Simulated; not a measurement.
System: WC, space group P-6m2 (No. 187).

Starting cell:
```yaml
crystal:
  lattice:
    - [2.89939, 0.00000, 0.00000]
    - [-1.44970, 2.51095, 0.00000]
    - [0.00000, 0.00000, 2.82652]
  atoms:
    - { symbol: W, position: [0.00000, 0.00000, 0.00000] }
    - { symbol: C, position: [0.66667, 0.33333, 0.50000] }
```

One of the inputs:
```
crystal:
  lattice:
    - [2.8993928912, 0.0, 0.0]
    - [-1.4496964456, 2.5109478994, 0.0]
    - [0.0, 0.0, 2.8265150991]
  atoms:
    - { symbol: W, position: [0.0, 0.0, 0.0] }
    - { symbol: C, position: [0.6666666667, 0.3333333333, 0.5] }
basis:
  ecutwfc: 420
kpoints:
  mp_grid: { grid: [18, 18, 14] }
hamiltonian:
  xc: pbesol
scf:
  occupations: { method: fermi_dirac, width: 0.15 }
output:
  eigenvalues: true
phonons:
  method: dfpt
  eigenvectors: true
```

Command:
```bash
dft run input.yaml --threads 1 --pin off --max-ram 3072MiB --backend cpu --events-out ev --progress --plain --runs-dir out
```

Calculation: mode Grüneisen parameters, minus d ln(frequency) over d ln(volume), from cells at 0.98 and 1.02 times the rest volume with shape and atoms relaxed, modes matched by rank; plane waves with PAW datasets, Γ-centred k mesh. Level: PBEsol, no spin polarisation.

wave cutoff 420 eV; k mesh 18×18×14; occupations Fermi–Dirac; smearing width 0.15 eV; phonon method linear response; q mesh 1×1×1.

Describe the result: the mode Grüneisen parameters against frequency.

They run from 1.56 to 2.24; none is negative, so every mode shown stiffens under compression.

| at | frequency (cm⁻¹) | γ |
| --- | --- | --- |
| (0 0 0) | 590.8 | 2.24 |
| (0 0 0) | 622.3 | 1.56 |
| (0 0 0) | 622.3 | 1.56 |

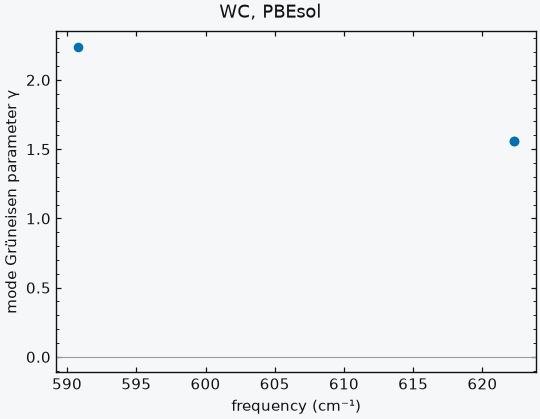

Caveats: metal sensitive to the k mesh.

Wall times: PBEsol cell relaxation (2 atoms), 17 s; PBEsol fixed-volume relaxation (2 runs, 2 atoms), 17 s each; PBEsol phonon run (3 runs), 38 to 40 s each. They ran on one thread of Intel Xeon 6975P-C (Granite Rapids). This isn't a like-for-like benchmark. The hosts were shared with other jobs. The program was a development build.
